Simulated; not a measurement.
**CsPbCl3: 6 runs along one coordinate**

System: CsPbCl3 (5 atoms in the cell).
Method: DFT PBEsol, scalar-relativistic, plane waves, PAW, no spin polarisation.

The 6 runs differ only in the geometry, by a strain of the cell at fixed fractional positions. Against run 3, the strain is εxx = −0.93 η and εyy = η. The structure derives from a Materials Project entry.

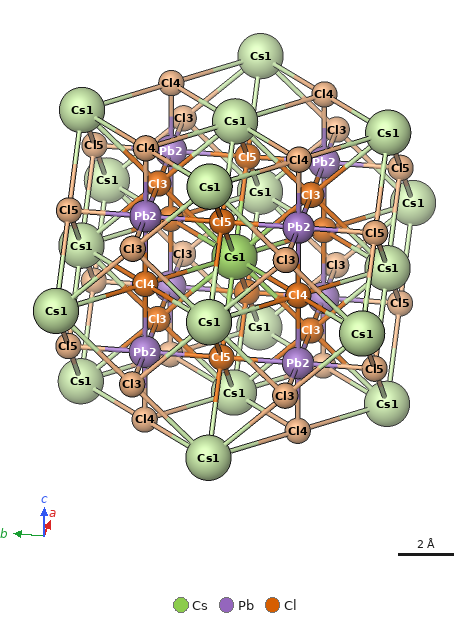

Figure 1. The structure of run 3 (ball-and-stick view of the cell of the calculation, seen at an oblique angle; neighbours outside the cell are drawn fainter; atoms are numbered from 1 in the order of the input).

**Input of run 3**
```yaml
crystal:
  lattice:
    - [4.1222007512, 2.2079088666, 3.2437951379]
    - [-4.1222007512, 2.2079088666, 3.2437951379]
    - [0.0, -4.4158177332, 3.2437951379]
  atoms:
    - { symbol: Cs, position: [0.5, 0.5, 0.5] }
    - { symbol: Pb, position: [0.0, 0.0, 0.0] }
    - { symbol: Cl, position: [0.5, 0.0001652038, 0.9998347962] }
    - { symbol: Cl, position: [0.0001652038, 0.9998347962, 0.5] }
    - { symbol: Cl, position: [0.9998347962, 0.5, 0.0001652038] }
basis:
  ecutwfc: 420
kpoints:
  mp_grid: { grid: [6, 6, 6] }
hamiltonian:
  xc: pbesol
scf:
  occupations: { method: gaussian, width: 0.05 }
output:
  forces: true
  stress: true
  eigenvalues: true
```

Command:
```bash
dft run input.yaml --threads 1 --pin off --max-ram 2560MiB --backend cpu --events-out ev --progress --plain --runs-dir out
```

Lattice vectors (Å) and fractional positions of run 3:
```
   4.122201    2.207909    3.243795
  -4.122201    2.207909    3.243795
   0.000000   -4.415818    3.243795
Cs  0.500000  0.500000  0.500000
Pb  0.000000  0.000000  0.000000
Cl  0.500000  0.000165  0.999835
Cl  0.000165  0.999835  0.500000
Cl  0.999835  0.500000  0.000165
```

Run 5 differs from it as follows:
```diff
-    - [4.1222007512, 2.2079088666, 3.2437951379]
-    - [-4.1222007512, 2.2079088666, 3.2437951379]
-    - [0.0, -4.4158177332, 3.2437951379]
+    - [3.5262199197, 2.5519985601, 3.2437951379]
+    - [-3.5262199197, 2.5519985601, 3.2437951379]
+    - [0.0, -5.1039971202, 3.2437951379]
```

**Results, with one run withheld**

| run | strain parameter η (%) | free energy per atom, from the lowest run given (meV) | pressure (GPa) | gap on the mesh (eV) |
| --- | --- | --- | --- | --- |
| 1 | −11.6883 | 136.97 | 1.77 | 0.62 |
| 2 | −7.7922 | 69.02 | 0.96 | 1.01 |
| 3 | 0.0000 | 0.00 | 0.10 | 1.61 |
| 4 | 11.6883 | 19.36 | 0.39 | 1.42 |
| 5 | 15.5844 | ? | ? | ? |
| 6 | 19.4805 | 100.12 | 1.67 | 1.00 |

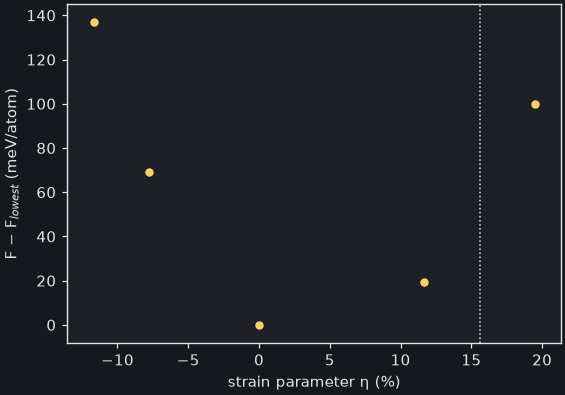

Figure 2. Free energy per atom of the runs given; the dotted line marks run 5.

What should run 5 give?

A cubic polynomial in the coordinate, fitted to the 5 runs given, misses them by at most 1.27 meV per atom. With x = η − 2.3377, it reads F = −8.0697 − 1.7264 x + 0.54681 x² − 0.004579 x³ (meV per atom). At run 5 it gives 54.37 meV per atom, and the run itself gives 52.31. The fit has its minimum at η = 3.9489 %. The gap on the mesh lies between 0.62 eV (run 1) and 1.61 eV (run 3); run 5 has 1.21 eV. These are gaps of this functional on this mesh, which can miss the band edges; they aren't the measured gap.

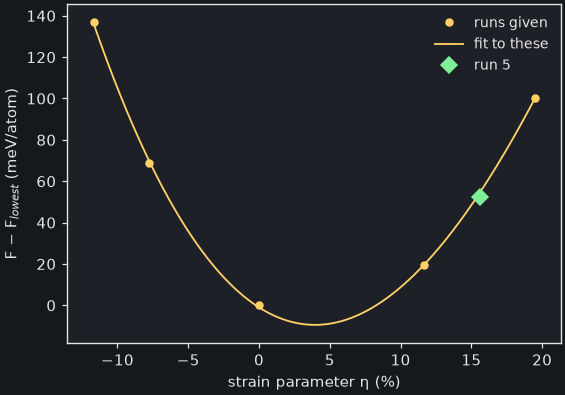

Figure 3. The fit and the withheld run.

**Output, shortened to warnings, some set-up lines, iterations and results (run 5)**
```
Basis set: ecut = 420 eV, 3397 PW (Γ), exchange–correlation on 80×80×90 points (8 copies of the dense FFT grid, shifted against one another)
Symmetry: 2 space group operations
k-points: 68 of 216 (time reversal used)
Initial density: superposition of atomic densities (neutral atoms: chi_scale 0, normalization atom), corrected by the library's trained network
[...]
SCF iter   1: F=—  HF=-20530.333238 eV  |F-HF|=—  |Δ(HF+E_count)|=         —  Δρ=3.24e-3  dr2=2.95e-2  ethr=1.77e-3  ⟨swp⟩=7.7  Hψ=9967  notcnv=0
SCF iter   2: F=—  HF=-20530.324599 eV  |F-HF|=—  |Δ(HF+E_count)|=   8.64e-3  Δρ=1.06e-3  dr2=2.44e-3  ethr=6.70e-5  ⟨swp⟩=2.1  Hψ=3091  notcnv=0  defer=26
SCF iter   3: F=—  HF=-20530.324301 eV  |F-HF|=—  |Δ(HF+E_count)|=   2.99e-4  Δρ=3.68e-4  dr2=2.16e-4  ethr=5.55e-6  ⟨swp⟩=2.1  Hψ=3074  notcnv=0
SCF iter   4: F=—  HF=-20530.324391 eV  |F-HF|=—  |Δ(HF+E_count)|=   9.05e-5  Δρ=6.74e-5  dr2=1.33e-5  ethr=4.91e-7  ⟨swp⟩=2.5  Hψ=3066  notcnv=0
SCF iter   5: F=—  HF=-20530.324432 eV  |F-HF|=—  |Δ(HF+E_count)|=   4.05e-5  Δρ=2.00e-5  dr2=1.05e-6  ethr=3.02e-8  ⟨swp⟩=2.1  Hψ=2887  notcnv=0
SCF iter   6: F=-20530.324434 eV  HF=-20530.324434 eV  |F-HF|=5.91e-8  |Δ(HF+E_count)|=   1.98e-6  Δρ=3.25e-6  dr2=3.45e-8  ethr=2.27e-10  ⟨swp⟩=8.5  Hψ=9333  notcnv=0
SCF 1 converged in 6 iterations: F = -20530.324434 eV  dr2 = 3.45e-8
SCF converged after 6 iterations
Free energy (F): -20530.324434 eV
Harris-Foulkes:  -20530.324434 eV  (|F-HF|=5.91e-8)
Internal energy: -20530.324434 eV  (E = F + TS)
E sigma→0 (E₀):  -20530.324434 eV
Fermi energy:    4.700813 eV
--- Per-component energies (eV) ---
  E_band       = -235.809557
  E_kinetic    = 912.591560
  E_local      = -2675.428590  (includes V_loc(G=0)·N_el)
  E_nonlocal   = 470.401657
  E_hartree    = 1012.080324
  E_xc         = -710.803755
  E_vxc        = -624.129372  (∫ρ·V_xc dr)
  E_paw        = -17161.332615  (= ΣΔE_a)
  E_vpaw       = -343.406793  (= ΣTr[D̂ρ^β])
  E_aug_tail   = 0.000325  (compensation charges beyond the density's cutoff)
  E_ewald      = -2378.274913
  E_core_change = 0.441573  (= ΣΔE_core)
  E_smearing   = -0.000000  (= −TS)
  E_closure    = -0.000000  (closes the sum)
  Σ components = -20530.324434   (vs F -20530.324434, Δ=0.00e0)
--- Forces (eV/Å), atoms counted from 1 ---
  atom   1  Cs     0.00091517     0.00000000     0.00000000
  atom   2  Pb     0.00117009     0.00000000     0.00000000
  atom   3  Cl    -0.00033920     0.00071170     0.00022168
  atom   4  Cl    -0.00140673     0.00000000     0.00000000
  atom   5  Cl    -0.00033920    -0.00071170    -0.00022168
  max |Σ_I F_I| component: 1.33e-7 eV/Å
--- Stress (GPa, compression-positive) ---
        3.240637       0.000000       0.000000
        0.000000      -1.344081       1.838084
        0.000000       1.838084       0.809976
  P = ⅓ Tr σ = 0.9022 GPa (9.022 kbar)
```

Notes: Spin–orbit coupling is left out, which matters for Pb.

Cost: 6 timed runs behind this (PBEsol single point; inputs of 5 atoms) took 52 to 71 s of wall time each (median 66 s), on one thread of Intel Xeon at 2.5 GHz (Skylake/Cascade Lake). The hosts were shared, and the program was a development build.
